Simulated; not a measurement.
```
CELL_PARAMETERS angstrom
3.84716 0.00000 0.00000
-1.92358 3.33174 0.00000
0.00000 0.00000 6.02042
ATOMIC_POSITIONS crystal
Nd 0.66667 0.33333 0.75214
Nd 0.33333 0.66667 0.24786
O 0.66667 0.33333 0.35484
O 0.33333 0.66667 0.64516
O 0.00000 0.00000 0.00000
```

Space group P-3m1; a cell that goes back to a database of computed crystals (as listed there, or changed since), not necessarily the ambient phase; the SCF solution may not be the lowest one; no Hubbard U on the f states and no spin–orbit coupling; the program warned that an open shell was started evenly filled; spin-polarised.

All numbers below come from DFT PBEsol, plane waves, PAW.

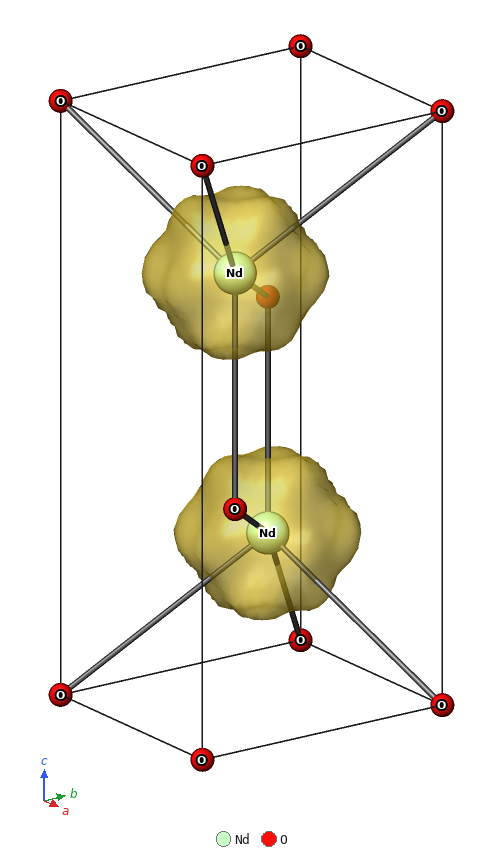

Nd2O3. Isosurfaces of the spin density (up minus down) at +0.2 (yellow) and −0.2 e/Å³ (cyan), seen slightly off an axis. Sticks mark near contacts.

Core electrons are frozen (PAW), and the valence fields are smoothed inside the atomic spheres.

**Where is the spin, and how is it ordered?**

The largest spin moments sit on Nd: +2.9 μB (×2) in one cell of 5 atoms, with smaller moments on other sites: O (up to −0.07 μB): parallel moments (a ferromagnetic arrangement) in this solution. The cell of the calculation (5 atoms) carries 6.0 μB of net spin moment. Only one sign reaches the isovalue.

The run behind this (5 atoms in its input) took 54 s of wall time on one thread of Arm Neoverse V1. The host was shared with other jobs. The program was a development build.
